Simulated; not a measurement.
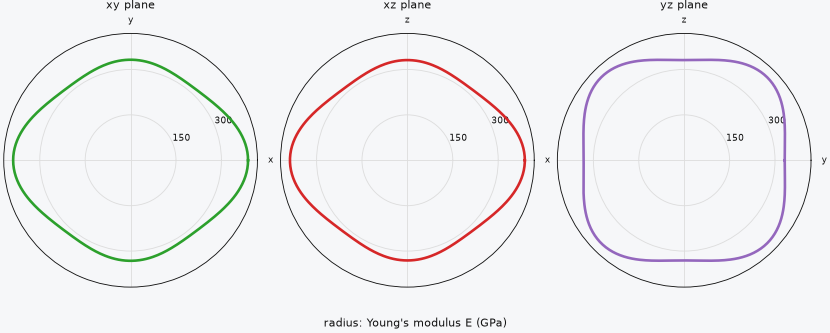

The plot gives the computed Young's modulus as a function of direction in the xy, xz and yz planes for MoW, space group Cmmm (No. 65).

The given structure:
```yaml
crystal:
  lattice:
    - [1.58583, -2.24506, 0.00000]
    - [1.58583, 2.24506, 0.00000]
    - [0.00000, 0.00000, 4.48658]
  atoms:
    - { symbol: Mo, position: [0.00000, 0.00000, 0.00000] }
    - { symbol: W, position: [0.50000, 0.50000, 0.50000] }
```

Calculation: elastic stress-strain coefficients at zero temperature from small strains of the given cell, Voigt order xx yy zz yz xz xy, Cartesian axes of the cell vectors; plane waves with PAW datasets, Γ-centred k mesh. Level: PBE, no spin polarisation.

```json
{"setting": "wave cutoff", "value": "420 eV"}
{"setting": "k mesh", "value": "24×24×12"}
{"setting": "occupations", "value": "Fermi–Dirac"}
{"setting": "smearing width", "value": "0.15 eV"}
{"setting": "ions", "value": "relaxed"}
{"setting": "strain amplitude", "value": "0.005"}
```

Question: Between which limits does E lie over all directions?

Answer: Over all directions E runs from 315 to 388 GPa, a ratio of 1.23.

Question: What is E along the Cartesian axes and along their diagonal?

Answer: E is 388 GPa along x, 332 GPa along y and 331 GPa along z, and 336 GPa along the body diagonal x + y + z.

Keep in mind: metal sensitive to the k mesh.

Time and hardware: a run of the PBE elastic-constant calculation behind this (2 atoms in its input) took 15 min of wall time on one thread of Arm Neoverse V2, with a peak memory of 1.4 GiB. Launch command: `dft run input.yaml --threads 1 --pin off --max-ram 2560MiB --backend cpu --events-out ev --progress --plain --runs-dir out`. The host was shared with other jobs. The program was a development build.
